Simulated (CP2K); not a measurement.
```
Ni Al
1.0
     3.52305    0.00000    0.00000
     0.00000    3.52305    0.00000
     0.00000    0.00000    3.52305
Ni Al
3 1
Direct
  0.50000 0.50000 0.00000
  0.50000 0.00000 0.50000
  0.00000 0.50000 0.50000
  0.00000 0.00000 0.00000
```

Space group Pm-3m; a cell that goes back to a database of computed crystals (as listed there, or changed since), not necessarily the ambient phase; computed pressure about 8 GPa in this cell; spin-polarised.

The calculation used Kohn-Sham DFT of a periodic cell, PBE, GTH-PBE with UZH-TZVP basis (short-range sets on d metals) in CP2K 2026.2.

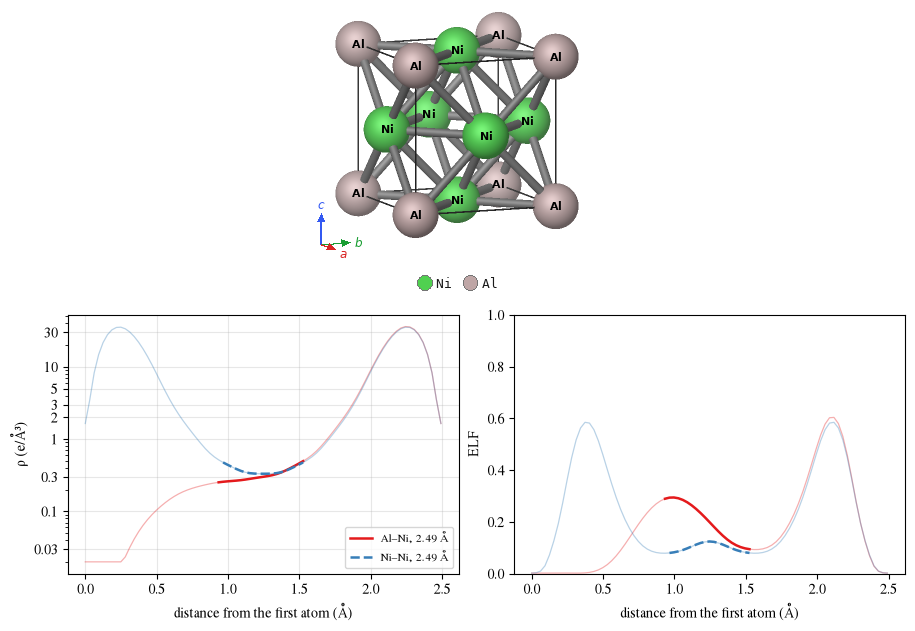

AlNi3. Valence electron density and ELF of the up spins along straight lines between neighbouring atoms. Thin, pale parts lie inside the atomic spheres. The structure is drawn too.

In a pseudopotential calculation such maps are meaningful between the atoms, not at the nuclei.

### Compare the contacts.

Al–Ni (2.49 Å): ρ is about 0.3 e/Å³ halfway; the ELF is about 0.20 at the midpoint.
Ni–Ni (2.49 Å): ρ is about 0.33 e/Å³ halfway; the ELF is about 0.10 at the midpoint.

The PBE single point behind this (4 atoms in its input) took 91 s (wall time) on 2 MPI ranks of AMD EPYC 9R45 (Zen 5). Launch command: `OMP_NUM_THREADS=1 mpirun -n 2 cp2k.psmp -i alni3_scf.inp -o alni3_scf.out`. The host was shared with other jobs, which can slow a run.
